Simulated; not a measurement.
The compound is CrSe2 (space group C2/m, No. 12), taken as the geometry relaxed with DFT r2SCAN, scalar-relativistic, plane waves, PAW.

```xyz
6
Lattice="5.9736 0.0000 0.0000 0.0000 3.4494 0.0000 -0.9888 0.0000 11.4435" Properties=species:S:1:pos:R:3 pbc="T T T"
Cr    0.0000    0.0000    0.0000
Se    1.0027    0.0000    9.9434
Se    3.9821    0.0000    1.5001
Cr    2.9868    1.7247    0.0000
Se    3.9896    1.7247    9.9434
Se    0.9953    1.7247    1.5001
```

Describe how the polyhedra about Cr are linked (bonds: Cr–Se below 2.8 Å).

Cr: CrSe6 octahedron, sharing edges with six neighbours.

They form layers of edge-sharing octahedra parallel to (001).

Centre to centre across a shared edge: 3.45 Å.

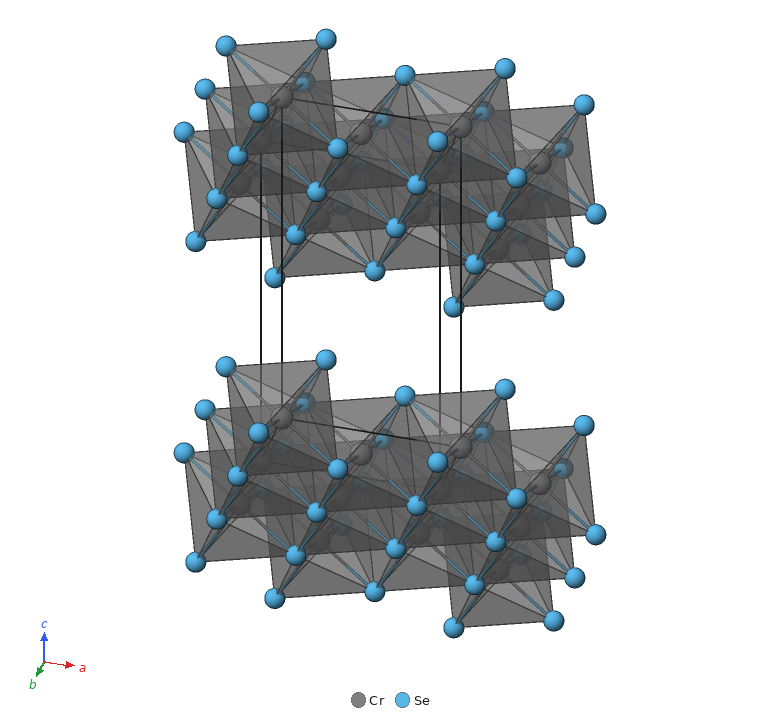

Polyhedra are drawn about Cr (bonds: Cr–Se below 2.8 Å); other atoms are plain spheres.

Cost: the r2SCAN cell relaxation behind this (3 atoms in its input) took 25 min of wall time on one thread of Arm Neoverse V1. The host was shared, so the time is rough. The program was a development build.
